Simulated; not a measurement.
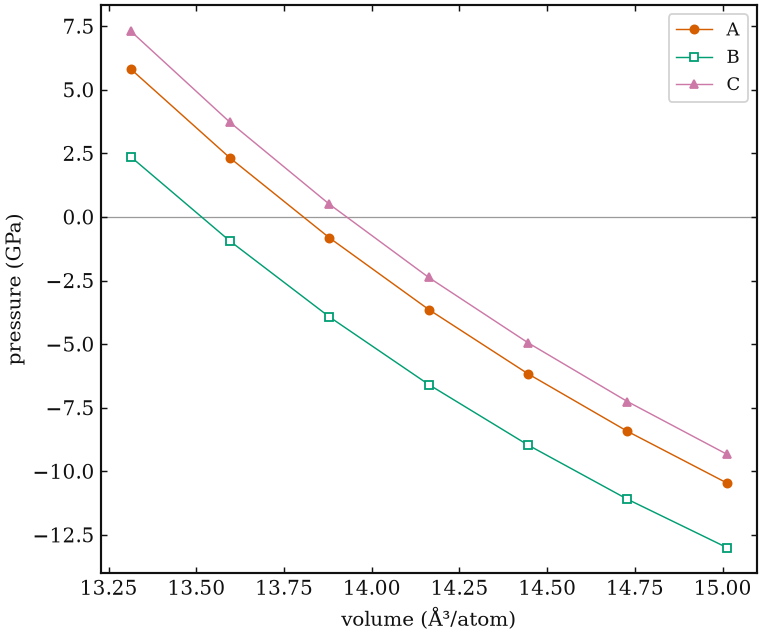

The plot gives the computed pressure against volume, with one curve for each functional, for TiSi₂ (space group Immm). The labels are replaced by letters. In alphabetical order the cases are: LDA; PBEsol; r2SCAN.

Computed with an electronic-structure code: plane-wave DFT, no spin polarisation; energies at scaled volumes of the given cell, shape and fractions fixed, counted from the fit's minimum, third-order Birch-Murnaghan fit. All runs: no spin polarisation.

k mesh 12×12×12; occupations Fermi–Dirac; smearing width 0.05 eV; potentials built-in PAW.

Which letter stands for which functional?

A: PBEsol; B: LDA; C: r2SCAN.

Keep in mind: the atomic fractions, and in a volume scan the shape, are frozen while scaling, which makes layered, chain and framework solids too stiff.

Run times: 24 timed runs behind this (inputs of 3 atoms) needed 7.3 s to 2.1 min of wall time each (median 12 s), on one thread of Intel Xeon at 2.3 GHz. The hosts were shared with other jobs. The program was a development build.
